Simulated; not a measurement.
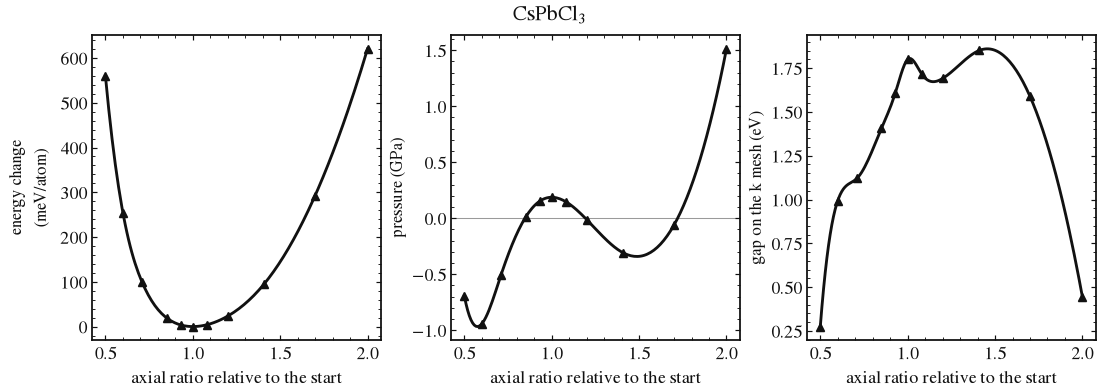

The figure shows the energy change, pressure and gap on the k mesh against relative axial ratio for CsPbCl₃, space group Pm-3m (No. 221).

Cell as given: a = 5.605 Å, b = 5.605 Å, c = 5.605 Å, α = 90.00°, β = 90.00°, γ = 90.00°; 5 atoms.

Calculation: deformation of a crystal at fixed volume, lengths along the axis scaled against those across it, fractional coordinates fixed, by plane-wave density functional theory with PAW datasets, free energies less that of the undisturbed cell, pressure positive in compression; scalar-relativistic. Level: PBEsol, no spin polarisation.

```tsv
setting	value
wave cutoff	420 eV
k mesh	6×6×6
occupations	Gaussian
smearing width	0.05 eV
k shift	(0, 0, 0) (mesh steps)
start	as given
path	trigonal
axis direction	(0.5774, 0.5774, 0.5774) (Cartesian unit vector)
```

Tabulate the plotted points.

```json
{"axial ratio relative to the start": "0.50", "energy change (meV/atom)": "560", "pressure (GPa)": "-0.695", "gap on the k mesh (eV)": "0.275"}
{"axial ratio relative to the start": "0.60", "energy change (meV/atom)": "255", "pressure (GPa)": "-0.943", "gap on the k mesh (eV)": "0.994"}
{"axial ratio relative to the start": "0.71", "energy change (meV/atom)": "99", "pressure (GPa)": "-0.506", "gap on the k mesh (eV)": "1.121"}
{"axial ratio relative to the start": "0.85", "energy change (meV/atom)": "19", "pressure (GPa)": "0.008", "gap on the k mesh (eV)": "1.406"}
{"axial ratio relative to the start": "0.93", "energy change (meV/atom)": "4", "pressure (GPa)": "0.151", "gap on the k mesh (eV)": "1.610"}
{"axial ratio relative to the start": "1.00", "energy change (meV/atom)": "0", "pressure (GPa)": "0.187", "gap on the k mesh (eV)": "1.800"}
{"axial ratio relative to the start": "1.08", "energy change (meV/atom)": "4", "pressure (GPa)": "0.148", "gap on the k mesh (eV)": "1.717"}
{"axial ratio relative to the start": "1.20", "energy change (meV/atom)": "23", "pressure (GPa)": "-0.012", "gap on the k mesh (eV)": "1.691"}
{"axial ratio relative to the start": "1.41", "energy change (meV/atom)": "96", "pressure (GPa)": "-0.310", "gap on the k mesh (eV)": "1.851"}
{"axial ratio relative to the start": "1.70", "energy change (meV/atom)": "293", "pressure (GPa)": "-0.060", "gap on the k mesh (eV)": "1.589"}
{"axial ratio relative to the start": "2.00", "energy change (meV/atom)": "620", "pressure (GPa)": "1.513", "gap on the k mesh (eV)": "0.444"}
```

Note: reference crystal is not relaxed.

Run times: 11 of the runs behind this (PBEsol single point; inputs of 5 atoms) took 7.2 to 13 s of wall time each (median 9.2 s), on one thread of Arm Neoverse V1. Launch command: `dft run input.yaml --threads 1 --pin off --max-ram 2560MiB --backend cpu --events-out ev --progress --plain --runs-dir out`. The hosts were shared, and the program was a development build.
